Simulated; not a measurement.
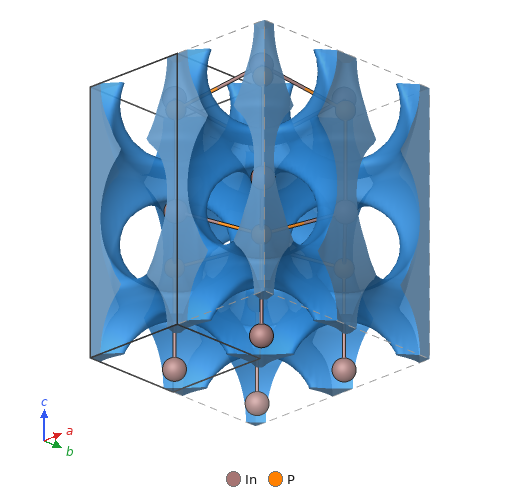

The blue surface encloses the points that the centre of a probe sphere of radius 0.60 Å can occupy in InP (P6_3mc), computed on a grid of about 0.12 Å (2×2×1 cells shown, view from a free direction; pale faces close the region where the box cuts it).

Atoms are hard spheres with covalent radii (Cordero): In 1.42 Å, P 1.07 Å.

Origin of the cell: the geometry relaxed with DFT PBE, scalar-relativistic, plane waves, PAW.

```xyz
4
Lattice="4.2075 0.0000 0.0000 -2.1037 3.6438 0.0000 0.0000 0.0000 6.9021" Properties=species:S:1:pos:R:3 pbc="T T T"
In    2.1037    1.2146    3.4517
In    0.0000    2.4292    0.0007
P     2.1037    1.2146    6.0387
P     0.0000    2.4292    2.5876
```

> Do these regions connect?

Where they connect, they form a three-dimensional network.

> What share of the cell can the probe's centre reach?

About 22 % of the volume (23 Å³ of 105.8 Å³).

> Give the largest included and the largest free sphere.

The largest sphere that fits anywhere has a diameter of 3.05 Å; the largest that can travel through the crystal, about 2.0 Å.

> How does the connectivity change as the probe shrinks?

Below a radius of about 1.01 Å the space forms one-dimensional channels along [001]. Below a radius of about 0.94 Å the space forms a three-dimensional network. These are grid estimates, good to about 0.05 Å.

A run of the PBE cell relaxation behind this (4 atoms in its input) needed 35 s (wall time) on one thread of Intel Xeon Platinum 8488C (Sapphire Rapids), with a peak memory of 0.44 GiB. The command was `dft run input.yaml --threads 1 --pin off --max-ram 2560MiB --backend cpu --events-out ev --progress --plain --runs-dir out`. The host was shared, and the program was a development build.
